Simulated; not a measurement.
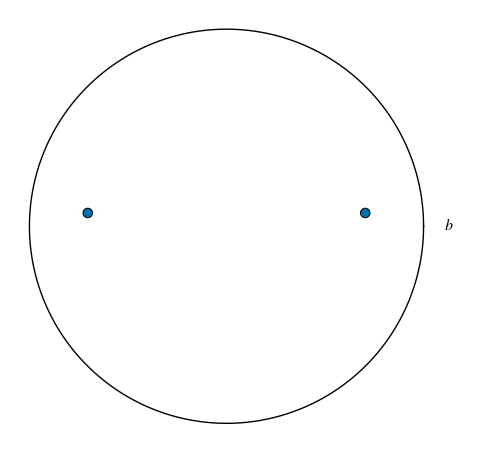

Stereographic projection: filled dots lie in the upper hemisphere, open rings in the lower. The c axis points at the viewer. The poles are all faces of one general form. Computed from the symmetry operations of a computed or model structure of composition KTi3FeO8.

Q: Identify the point group and its elements.

A: m (Cs), order 2, monoclinic system: one mirror plane.

Q: Can such a crystal be piezoelectric, pyroelectric or chiral?

A: It is not centrosymmetric; polar, so pyroelectricity and piezoelectricity are allowed; it is not chiral.

Timing: the calculation behind this (13 atoms in its input, 2 SCF iterations) needed 6.3 min on 4 threads of Intel Xeon 6975P-C (Granite Rapids). The host was shared, so the time is rough. The program was a development build.
